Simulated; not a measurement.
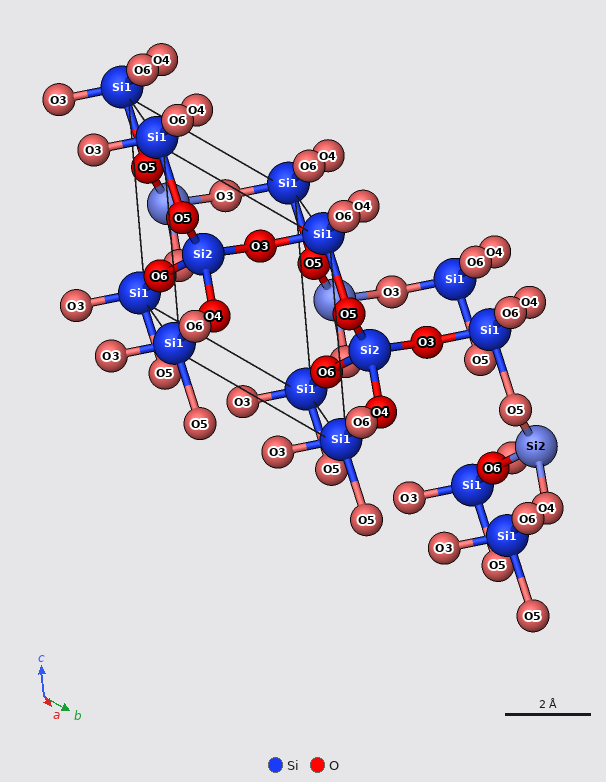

Figure 1. The input geometry of run 1 (ball-and-stick view of the cell of the calculation, set on other vectors, repeated 1 × 2 × 1, seen slightly off an axis; neighbours outside the cell are drawn fainter; atoms are numbered from 1 in the order of the input). An atom can appear more than once, as a periodic image. Near neighbours in the periodic cell (some may lie outside the picture): Si has 4 O at 1.39 to 2.01 Å; O has 2 Si at 1.39 to 2.01 Å.

# Mending a geometry relaxation on SiO2

System: SiO2 (P1, 6 atoms in the cell).
Method of run 1: DFT r2SCAN, scalar-relativistic, plane waves, PAW, no spin polarisation.

The structure derives from an entry of the Crystallography Open Database. The run did not end well. Text and figures count atoms from 1; the logs count them from 0 in places.

## Input file, run 1
```yaml
crystal:
  lattice:
    - [-2.37405, 2.37405, 3.744]
    - [2.37405, -2.37405, 3.744]
    - [2.37405, 2.37405, -3.744]
  atoms:
    - { symbol: Si, position: [0.0631983414, -0.0280787567, 0.0075990068] }
    - { symbol: Si, position: [0.7884318319, 0.2446799056, 0.4990324097] }
    - { symbol: O, position: [1.0096355133, 0.6121395703, 0.8803777446] }
    - { symbol: O, position: [0.3663230603, 0.2477933503, 0.3383947762] }
    - { symbol: O, position: [0.7372208091, 0.0926166805, 0.1383262668] }
    - { symbol: O, position: [0.9022219479, 0.0405006605, 0.7109561984] }
basis:
  ecutwfc: 500
kpoints:
  mp_grid: { grid: [6, 6, 6] }
hamiltonian:
  xc: r2scan
scf:
  occupations: { method: gaussian, width: 0.02 }
output:
  forces: true
  stress: true
  eigenvalues: true
relax:
  adjacent_minimum: "off"
  f_tol: 0.005
  max_steps: 3
  cell: { stress_tol: 0.05 }
```

Launched with:
```bash
dft run input.yaml --threads 1 --pin off --max-ram 2560MiB --backend cpu --events-out ev --progress --plain --runs-dir out
```

Hardware: 1 thread of Intel Xeon (Granite Rapids), 16 GiB of memory available, shared host.

## Output, shortened to warnings, some set-up lines, iterations and results (run 1)
```
Error: variable-cell relaxation did not converge after 3 steps: max|allowed force component| = 1.88e0 eV/Å (threshold 5.0e-3), largest principal stress residual = 6.08e0 GPa on the free part of the cell (threshold 5.0e-2). Raise `relax.max_steps` over both its present limit and 3, loosen the thresholds, or start from a cell closer to the target (`relax.cell.p_target` or …
Basis set: ecut = 500 eV, 2141 PW (Γ), exchange–correlation on 160×160×160 points (64 copies of the dense FFT grid, shifted against one another)
Symmetry: 1 space group operations
k-points: 112 of 216 (time reversal used)
Initial density: superposition of atomic densities (neutral atoms: chi_scale 0, normalization atom), corrected by the library's trained network
[...]
SCF iter   1: F=—  HF=-3555.857332 eV  |F-HF|=—  |Δ(HF+E_count)|=         —  Δρ=7.48e-3  dr2=4.57e-2  dr2_τ=7.19e-1  ethr=1.77e-3  ⟨swp⟩=7.3  Hψ=15084  notcnv=0  defer=5
SCF iter   2: F=—  HF=-3556.021495 eV  |F-HF|=—  |Δ(HF+E_count)|=   1.64e-1  Δρ=4.75e-3  dr2=7.23e-3  dr2_τ=1.67e-3  ethr=1.43e-4  ⟨swp⟩=3.0  Hψ=6182  notcnv=0  defer=157
SCF iter   3: F=—  HF=-3556.021239 eV  |F-HF|=—  |Δ(HF+E_count)|=   2.56e-4  Δρ=1.77e-3  dr2=1.37e-3  dr2_τ=1.64e-4  ethr=2.26e-5  ⟨swp⟩=2.8  Hψ=4432  notcnv=0  defer=157
SCF iter   4: F=—  HF=-3556.021223 eV  |F-HF|=—  |Δ(HF+E_count)|=   1.60e-5  Δρ=6.95e-4  dr2=3.24e-4  dr2_τ=4.83e-5  ethr=4.27e-6  ⟨swp⟩=2.0  Hψ=4382  notcnv=0  defer=157
SCF iter   5: F=—  HF=-3556.021135 eV  |F-HF|=—  |Δ(HF+E_count)|=   8.84e-5  Δρ=1.47e-4  dr2=1.00e-5  dr2_τ=1.43e-6  ethr=1.01e-6  ⟨swp⟩=2.3  Hψ=3748  notcnv=0  defer=157
[... 21 lines ...]
SCF iter   9: F=—  HF=-3559.925591 eV  |F-HF|=—  |Δ(HF+E_count)|=   6.76e-9  Δρ=1.80e-6  dr2=1.99e-9  dr2_τ=3.04e-10  ethr=4.56e-11  ⟨swp⟩=2.0  Hψ=3890  notcnv=0  defer=17
SCF iter  10: F=—  HF=-3559.925591 eV  |F-HF|=—  |Δ(HF+E_count)|=  1.15e-10  Δρ=5.09e-7  dr2=1.20e-10  dr2_τ=2.53e-11  ethr=6.23e-12  ⟨swp⟩=2.0  Hψ=3805  notcnv=0  defer=17
SCF iter  11: F=-3559.925591 eV  HF=-3559.925591 eV  |F-HF|=6.82e-12  |Δ(HF+E_count)|=  4.59e-11  Δρ=1.79e-7  dr2=1.09e-11  dr2_τ=2.40e-12  ethr=1.00e-12  ⟨swp⟩=6.2  Hψ=10286 …
SCF 3 converged in 11 iterations: F = -3559.925591 eV  dr2 = 1.09e-11
relax step   3: F+E_penalty+E_count = -3559.92559087 eV  Δ(F+E_penalty+E_count) = -1.819e0 eV  max|allowed force component| = 1.875e0 eV/Å  Δτ_max = 0.2000 Å  P = +3.828 GPa  …
Step failed. What follows is not a result of the run: it is the report of the last solve that finished, which converged after 11 SCF iterations.
Free energy (F): -3559.925591 eV
Harris-Foulkes:  -3559.925591 eV  (|F-HF|=6.82e-12)
Internal energy: -3559.925591 eV  (E = F + TS)
E sigma→0 (E₀):  -3559.925591 eV
Fermi energy:    3.754721 eV
--- Per-component energies (eV) ---
  E_band       = -211.298630
  E_kinetic    = 812.995372
  E_local      = -2372.318640  (includes V_loc(G=0)·N_el)
  E_nonlocal   = 236.987109
  E_hartree    = 883.954346
  E_xc         = -400.744512
  E_vxc        = -530.619972  (∫ρ·V_xc dr)
  E_paw        = -1684.349567  (= ΣΔE_a)
  E_vpaw       = -159.747129  (= ΣTr[D̂ρ^β])
  E_aug_tail   = 0.005836  (compensation charges beyond the density's cutoff)
  E_vtau       = 33.490116  (kinetic-family band-sum trace: ∫τ·v_τ [+ j·A + Jᵃ·Aᵃ] dr)
  E_ewald      = -1036.174906
  E_core_change = -0.280630  (= ΣΔE_core)
  E_smearing   = -0.000000  (= −TS)
  E_closure    = 0.000000  (closes the sum)
  Σ components = -3559.925591   (vs F -3559.925591, Δ=0.00e0)
--- Forces (eV/Å), atoms counted from 1 ---
  atom   1  Si     1.08549162    -0.72069396    -0.85790491
  atom   2  Si     1.60417125     0.08186008    -1.87538013
  atom   3  O     -0.58676114     0.32791140     0.64039992
  atom   4  O     -0.08785749     1.17221786     0.49174164
  atom   5  O     -1.04900483     0.07971291     1.05313234
  atom   6  O     -0.96603583    -0.94099608     0.54801581
  max |Σ_I F_I| component: 1.22e-5 eV/Å
--- Stress (GPa, compression-positive) ---
        4.513707       1.839813      -0.003305
        1.839826       3.778223      -0.099428
       -0.003303      -0.099436       3.019267
  P = ⅓ Tr σ = 3.7704 GPa (37.704 kbar)
End of that report.
Error: variable-cell relaxation did not converge after 3 steps: max|allowed force component| = 1.88e0 eV/Å (threshold 5.0e-3), largest principal stress residual = 6.08e0 GPa on the free part of the cell (threshold 5.0e-2). Raise `relax.max_steps` over both its present limit and 3, loosen the …
```

Question: Diagnose this run and give a change of the input that cures it.

Answer: The run did not converge: “variable-cell relaxation did not converge after 3 steps: max|allowed force component| = 1.88e0 eV/Å (threshold 5.0e-3), largest principal stress residual = 6.08e0 GPa on the free part of the cell (threshold 5.0e-2). Raise `relax.max_steps` over both its present limit and 3, loosen the thresholds, or start from a cell closer to the target (`relax.cell.p_target` or `relax.cell.sigma_target`) …” Its last values are not results.

A run of the same system that converges differs from this input as follows (lines with − go, lines with + come):
```diff
-  max_steps: 3
+  max_steps: 100
```

## Output, shortened to warnings, some set-up lines, iterations and results (run 2)
```
Basis set: ecut = 500 eV, 2141 PW (Γ), exchange–correlation on 160×160×160 points (64 copies of the dense FFT grid, shifted against one another)
Symmetry: 1 space group operations
k-points: 112 of 216 (time reversal used)
Initial density: superposition of atomic densities (neutral atoms: chi_scale 0, normalization atom), corrected by the library's trained network
[...]
SCF iter   1: F=—  HF=-3555.857332 eV  |F-HF|=—  |Δ(HF+E_count)|=         —  Δρ=7.48e-3  dr2=4.57e-2  dr2_τ=7.19e-1  ethr=1.77e-3  ⟨swp⟩=7.3  Hψ=15084  notcnv=0  defer=5
SCF iter   2: F=—  HF=-3556.021495 eV  |F-HF|=—  |Δ(HF+E_count)|=   1.64e-1  Δρ=4.75e-3  dr2=7.23e-3  dr2_τ=1.67e-3  ethr=1.43e-4  ⟨swp⟩=3.0  Hψ=6182  notcnv=0  defer=157
SCF iter   3: F=—  HF=-3556.021239 eV  |F-HF|=—  |Δ(HF+E_count)|=   2.56e-4  Δρ=1.77e-3  dr2=1.37e-3  dr2_τ=1.64e-4  ethr=2.26e-5  ⟨swp⟩=2.8  Hψ=4432  notcnv=0  defer=157
SCF iter   4: F=—  HF=-3556.021223 eV  |F-HF|=—  |Δ(HF+E_count)|=   1.60e-5  Δρ=6.95e-4  dr2=3.24e-4  dr2_τ=4.83e-5  ethr=4.27e-6  ⟨swp⟩=2.0  Hψ=4382  notcnv=0  defer=157
SCF iter   5: F=—  HF=-3556.021135 eV  |F-HF|=—  |Δ(HF+E_count)|=   8.84e-5  Δρ=1.47e-4  dr2=1.00e-5  dr2_τ=1.43e-6  ethr=1.01e-6  ⟨swp⟩=2.3  Hψ=3748  notcnv=0  defer=157
[... 62 lines ...]
SCF iter   6: F=—  HF=-3560.158588 eV  |F-HF|=—  |Δ(HF+E_count)|=   9.86e-9  Δρ=1.32e-6  dr2=9.49e-10  dr2_τ=6.68e-10  ethr=1.26e-11  ⟨swp⟩=2.2  Hψ=3723  notcnv=0
SCF iter   7: F=—  HF=-3560.158588 eV  |F-HF|=—  |Δ(HF+E_count)|=  9.80e-10  Δρ=2.44e-7  dr2=9.18e-11  dr2_τ=6.20e-12  ethr=2.96e-12  ⟨swp⟩=2.0  Hψ=3360  notcnv=0
SCF iter   8: F=-3560.158588 eV  HF=-3560.158588 eV  |F-HF|=9.09e-13  |Δ(HF+E_count)|=  6.73e-11  Δρ=5.86e-8  dr2=4.34e-12  dr2_τ=1.92e-13  ethr=1.00e-12  ⟨swp⟩=4.0  Hψ=8039  …
SCF 8 converged in 8 iterations: F = -3560.158588 eV  dr2 = 4.34e-12
relax step   8: F+E_penalty+E_count = -3560.15858826 eV  Δ(F+E_penalty+E_count) = -1.371e-3 eV  max|allowed force component| = 6.661e-4 eV/Å  Δτ_max = 0.0000 Å  P = -0.010 …
basis re-selected at this cell: Δ(F+E_penalty+E_count) = -1.371e-3 eV, ΔP = -0.014 GPa vs the last step (what re-selecting the basis moved, of the pressure what is left beyond the Pulay correction that the steps carried, after the strain that the cell walked since its last selection, with what the …
SCF converged after 8 iterations
Free energy (F): -3560.158588 eV
Harris-Foulkes:  -3560.158588 eV  (|F-HF|=9.09e-13)
Internal energy: -3560.158588 eV  (E = F + TS)
E sigma→0 (E₀):  -3560.158588 eV
Fermi energy:    3.621865 eV
--- Per-component energies (eV) ---
  E_band       = -211.664344
  E_kinetic    = 810.184209
  E_local      = -2343.908509  (includes V_loc(G=0)·N_el)
  E_nonlocal   = 236.026290
  E_hartree    = 870.686274
  E_xc         = -400.047313
  E_vxc        = -529.737079  (∫ρ·V_xc dr)
  E_paw        = -1683.802653  (= ΣΔE_a)
  E_vpaw       = -159.113999  (= ΣTr[D̂ρ^β])
  E_aug_tail   = 0.004193  (compensation charges beyond the density's cutoff)
  E_vtau       = 33.508098  (kinetic-family band-sum trace: ∫τ·v_τ [+ j·A + Jᵃ·Aᵃ] dr)
  E_ewald      = -1049.020450
  E_core_change = -0.280630  (= ΣΔE_core)
  E_smearing   = -0.000000  (= −TS)
  E_closure    = 0.000000  (closes the sum)
  Σ components = -3560.158588   (vs F -3560.158588, Δ=0.00e0)
--- Forces (eV/Å), atoms counted from 1 ---
  atom   1  Si     0.00029135    -0.00015214    -0.00027919
  atom   2  Si    -0.00014242    -0.00012421     0.00003486
  atom   3  O      0.00031146    -0.00016715    -0.00057625
  atom   4  O     -0.00005900     0.00048691    -0.00042081
  atom   5  O     -0.00010400    -0.00032736     0.00066531
  atom   6  O     -0.00028779     0.00027824     0.00057117
  max |Σ_I F_I| component: 9.60e-6 eV/Å
--- Stress (GPa, compression-positive) ---
       -0.017913       0.000606       0.002759
        0.000606      -0.017580       0.000692
        0.002759       0.000692       0.004635
  P = ⅓ Tr σ = -0.0103 GPa (-0.103 kbar)
--- Relaxed structure (7 steps of the walk, 6 accepted, 1 SCFs on fresh bases) ---
  F+E_penalty+E_count = -3560.15858826 eV   max|allowed force component| = 6.661e-4 eV/Å   (the final SCF, on the basis selected at the relaxed cell)
  cell:  # Å, volume = 89.5366 Å³
    - [-2.4752887188843826, 2.473685272895215, 3.6561727934482304]
    - [2.473462742702918, -2.4750733697887335, 3.655895136577625]
[...]
```

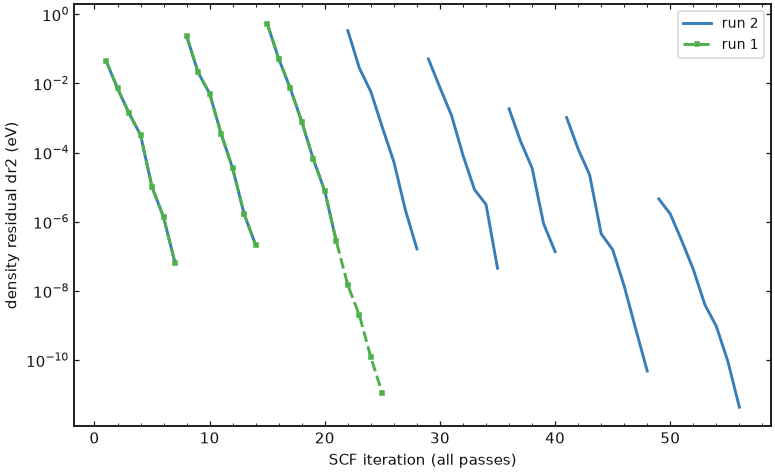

Figure 2. Convergence of the two runs: density residual dr2 against the SCF iteration. A break in a curve parts two SCF passes. Run 2 takes 56 iterations in all, and run 1 stops after 25.

## The two runs side by side

| quantity | run 1 | run 2 |
| --- | --- | --- |
| outcome | not converged | converged |
| free energy per atom (eV) | – | −593.3598 |
| gap on the mesh (eV) | – | 6.55 |
| pressure (GPa) | – | −0.01 |
| volume per atom (Å³) | – | 14.92 |
| largest force (eV/Å) | – | 0.001 |
| SCF iterations | – | 56 |
| irreducible k-points | – | 112 |
| wall time (shared host) | 73 s | 3 min |
